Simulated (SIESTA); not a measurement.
**Energy of Cd along an even scaling of the cell**

System: Cd (Fm-3m, 1 atom in the cell).
Method: Kohn-Sham DFT of a periodic cell, PBE, PseudoDojo 0.4 standard NC, numerical atomic orbitals, no spin polarisation (SIESTA 5.4.2).

The 7 runs differ only in the geometry, by an even scaling of the cell at fixed fractional positions. The structure derives from a Materials Project entry.

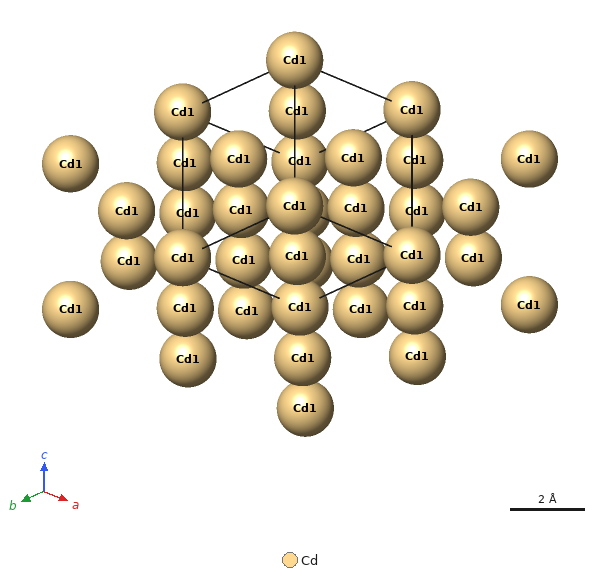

Figure 1. The structure of run 4 (spheres-only view of the cell 4 times as large as that of the calculation, set on its symmetry axes, repeated 2 × 2 × 1, seen at an oblique angle; atoms are numbered from 1 in the order of the input).

### Input of run 4
```
SystemName                      Cd
SystemLabel                     Cd
NumberOfSpecies                 1
NumberOfAtoms                   1
%block ChemicalSpeciesLabel
  1  48 Cd
%endblock ChemicalSpeciesLabel

LatticeConstant                 1.0 Ang
%block LatticeVectors
     0.0000000000     2.2181497500     2.2181497500
     2.2181497500     0.0000000000     2.2181497500
     2.2181497500     2.2181497500     0.0000000000
%endblock LatticeVectors
AtomicCoordinatesFormat         Fractional
%block AtomicCoordinatesAndAtomicSpecies
     0.0000000000     0.0000000000     0.0000000000  1  Cd
%endblock AtomicCoordinatesAndAtomicSpecies

%block kgrid.MonkhorstPack
   10   0   0  0.0
    0  10   0  0.0
    0   0  10  0.0
%endblock kgrid.MonkhorstPack
XC.Functional                   GGA
XC.Authors                      PBE
PAO.BasisSize                   DZP
PAO.EnergyShift                 0.002 Ry
Mesh.Cutoff                     800 Ry
OccupationFunction              FD
ElectronicTemperature           0.05 eV
MaxSCFIterations                120
SCF.MustConverge                false
SCF.Mixer.Method                Pulay
SCF.Mixer.Weight                0.25
SCF.Mixer.History               8
SCF.DM.Tolerance                5.0e-05
SCF.H.Tolerance                 1.0e-03 eV
WriteForces                     true
Charge.Mulliken                 end
Charge.Hirshfeld                end
Charge.Voronoi                  end
SaveRho                         true
SaveElectrostaticPotential      true
```

Command:
```bash
siesta Cd.fdf > Cd.out 2>&1
```

Run 2 has the same physical settings and fractional positions; its lattice vectors (Å) are:
```
   0.000000    2.188171    2.188171
   2.188171    0.000000    2.188171
   2.188171    2.188171    0.000000
```

### Results, with one run withheld

```tsv
run	volume per atom (Å³)	free energy per atom, from the lowest run given (meV)	pressure (GPa)
1	20.518	39.06	6.02
2	20.954	?	?
3	21.391	13.79	3.23
4	21.827	6.69	2.13
5	22.264	2.06	1.24
6	22.701	0.00	0.25
7	23.137	0.66	−0.66
```

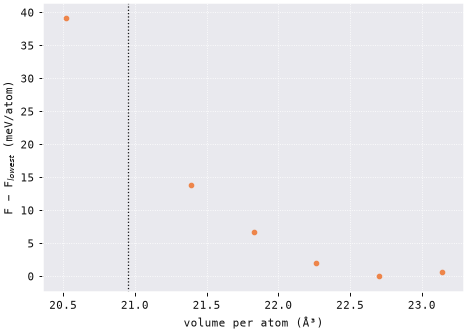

Figure 2. Free energy per atom of the runs given; the dotted line marks run 2.

What should run 2 give?

A cubic polynomial in V^(−2/3) (the Birch–Murnaghan form), fitted to the 6 runs given, misses them by at most 0.17 meV per atom. With x = V^(−2/3) − 0.12758 Å⁻², it reads F = 5.0349 + 3025.5 x + 4.6592e+05 x² + 1.9555e+06 x³ (meV per atom). At run 2 it gives 24.65 meV per atom, and the run itself gives 24.51. The slope of the fit gives a pressure −dF/dV of 4.59 GPa there, and the run prints 4.64 GPa. The two needn't agree exactly: the fit is approximate, and the printed stress carries an error of its own. The fit has its minimum at 22.829 Å³ per atom, where V d²F/dV² gives 43 GPa: the bulk modulus at this level, since symmetry fixes the shape and the positions.

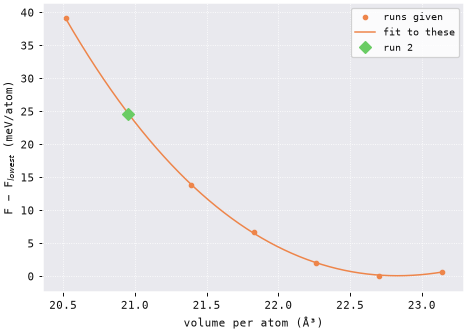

Figure 3. The fit and the withheld run.

### Some lines of the output (run 2)
```
[...]
outcell: Cell volume (Ang**3)        :     20.9543
stepf: Fermi-Dirac step function
siesta: Etot    =     -4770.195074
siesta: FreeEng =     -4770.199167
        iscf     Eharris(eV)        E_KS(eV)     FreeEng(eV)     dDmax    Ef(eV) dHmax(eV)
siesta: E_KS(eV) =            -4770.6867
siesta: E_KS - E_eggbox =     -4770.6867
siesta: Etot    =     -4770.686720
siesta: FreeEng =     -4770.691265
siesta:         Fermi =      -2.489691
siesta: Cell volume =         20.954332 Ang**3
    Orbital volume contribution        =           1.016370 eV
```

Notes: With a small basis of atomic orbitals these values can differ much from converged plane-wave results.

Time and hardware: 7 timed runs behind this (PBE single point) needed 14 to 17 s of wall time each (median 16 s), on one thread of Arm Neoverse V1. The hosts were shared, so the times are rough.
